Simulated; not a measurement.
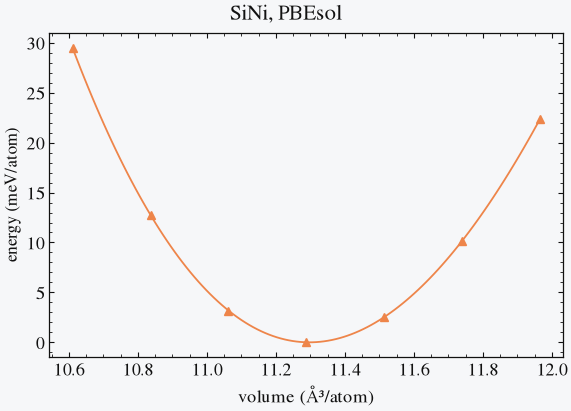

The figure shows the energy against volume for SiNi, space group Pmmn (No. 59).

Structure:
```
CELL_PARAMETERS angstrom
2.94277 0.00000 0.00000
0.00000 3.28033 0.00000
0.00000 0.00000 4.67745
ATOMIC_POSITIONS crystal
Ni 0.50000 0.50000 0.34250
Ni 0.00000 0.00000 0.65750
Si 0.50000 0.50000 0.84314
Si 0.00000 0.00000 0.15686
```

Calculation: all-electron LAPW DFT, collinear spins; energies at scaled volumes of the given cell, shape and fractions fixed, counted from the fit's minimum, third-order Birch-Murnaghan fit. Level: PBEsol, collinear spin.

- k mesh: 9×8×6
- occupations: Fermi–Dirac
- smearing width: 0.05 eV
- potentials: all electron LAPW, scalar relativistic
- program settings: basis error eV/atom 0.001

From this curve and the settings, what does the calculation give for the pressure at the same points?

The pressure falls from 14.58 GPa at volume 10.61 Å³/atom to −10.16 GPa at 11.97 Å³/atom, and changes sign near 11.30 Å³/atom.

| volume (Å³/atom) | pressure (GPa) |
| --- | --- |
| 10.61 | 14.58 |
| 10.84 | 9.23 |
| 11.06 | 4.44 |
| 11.29 | 0.16 |
| 11.51 | −3.68 |
| 11.74 | −7.10 |
| 11.97 | −10.16 |

Caveats: the program warns: seeded moment not kept; the atomic fractions, and in a volume scan the shape, are frozen while scaling, which makes layered, chain and framework solids too stiff.

Timing: the PBEsol equation of state behind this (4 atoms in its input) took 3.7 min of wall time on 4 threads of Intel Xeon Platinum 8375C (Ice Lake). The host was shared, and the program was a development build.
